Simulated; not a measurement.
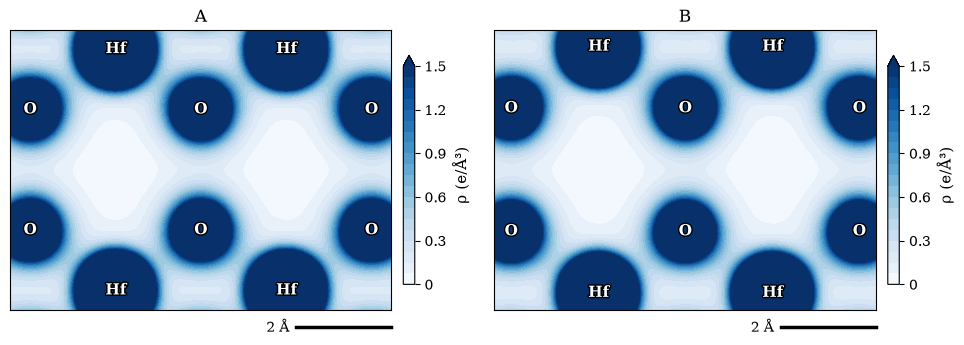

HfO2. The valence charge density (pseudo) of two cells that differ in size, on the (101̄) plane of each (indices in the axes of the calculation cell), at one length scale and on one colour scale; one has 10.9 and the other 11.6 Å³ an atom.

Computed with Kohn-Sham DFT of a periodic cell, LDA, built-in PAW.

The larger cell:

```
Hf O
1.0
     0.00000    2.59116    2.59116
     2.59116    0.00000    2.59116
     2.59116    2.59116    0.00000
Hf O
1 2
Cartesian
  0.0000 0.0000 0.0000
  3.8867 3.8867 3.8867
  1.2956 1.2956 1.2956
```

The smaller cell: a = 3.593 Å, b = 3.593 Å, c = 3.593 Å, α = 60.00°, β = 60.00°, γ = 60.00°.

**Which is the denser cell? Describe the effect of the change.**

Panel A is the smaller cell, by 6 % in volume. From the larger cell to the smaller, the shortest Hf–O contact goes from 2.24 to 2.20 Å, and the density at its midpoint from 0.52 to 0.57 e/Å³; the pressure goes from −24 to −12 GPa; the Kohn–Sham gap goes from 3.5 eV to 3.7 eV.

Timing: of two timed runs behind this (LDA single point; inputs of 3 atoms), the shorter took 1.2 s of wall time and the longer 1.3 s, on 2 threads of AMD EPYC 7R43 (Zen 3). The hosts were shared, so the times are rough. The program was a development build.
